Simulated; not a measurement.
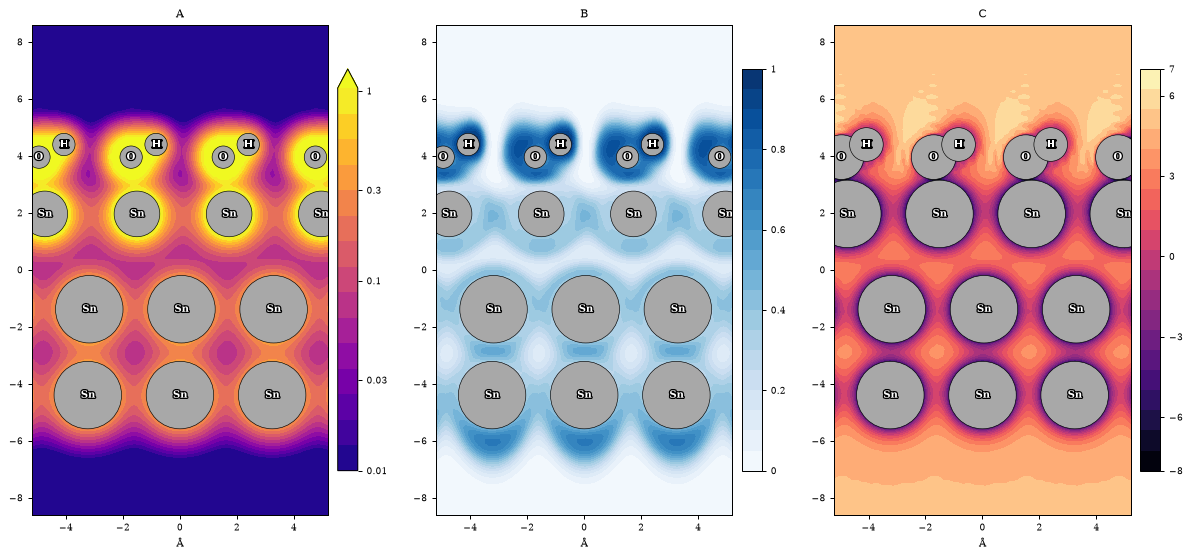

Sn5HO (slab): 3 fields on the (010) plane of the calculation cell, a cut from vacuum to vacuum, with unlabelled colour scales. Grey discs cover the atomic cores.

Computed without spin polarisation.

These are results of an electronic-structure code, DFT PBEsol, scalar-relativistic, plane waves, PAW, not measurements.

Which field does each panel show? The fields are: electron localisation function, electrostatic potential energy of an electron and valence pseudo-density.

Answer. Panel A: valence pseudo-density. Panel B: electron localisation function. Panel C: electrostatic potential energy of an electron (low next to the atoms, rising into the space between them).

The PBEsol relaxation behind this needed 7.2 min of wall time on 2 threads of Intel Xeon Platinum 8559C (Emerald Rapids). Shared host; development build.
